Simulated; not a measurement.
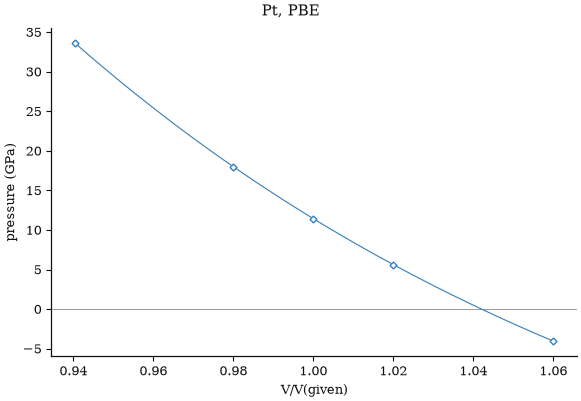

Calculation: periodic Kohn-Sham DFT of a crystal at fixed atoms, scaled to the stated factor times the given cell; pressure positive in compression. Level: PBE.

method frozen-core PAW; relativity scalar; k mesh 18×18×18; occupations Fermi–Dirac; smearing width 0.03 eV; wave cutoff 420 eV; PAW set soft_2.

Cell as given: a = 2.769 Å, b = 2.769 Å, c = 2.769 Å, α = 60.00°, β = 60.00°, γ = 60.00°; 1 atom.

Pressure against V/V(given) for Pt, space group Fm-3m (No. 225).

V(given) is 15.01 Å³/atom.

The pressure falls from 33.6 GPa at V/V(given) 0.941 to −4.1 GPa at 1.060, and changes sign near 1.043. The volume at zero pressure from a fit of the pressures is 15.6 Å³/atom. The bulk modulus from that fit is 246 GPa.

Keep in mind: no spin-orbit coupling on heavy atoms.

Run times: 5 timed runs behind this needed 2 to 5.4 s of wall time each (median 3.1 s), on one thread (processor not recorded). The program was a development build.
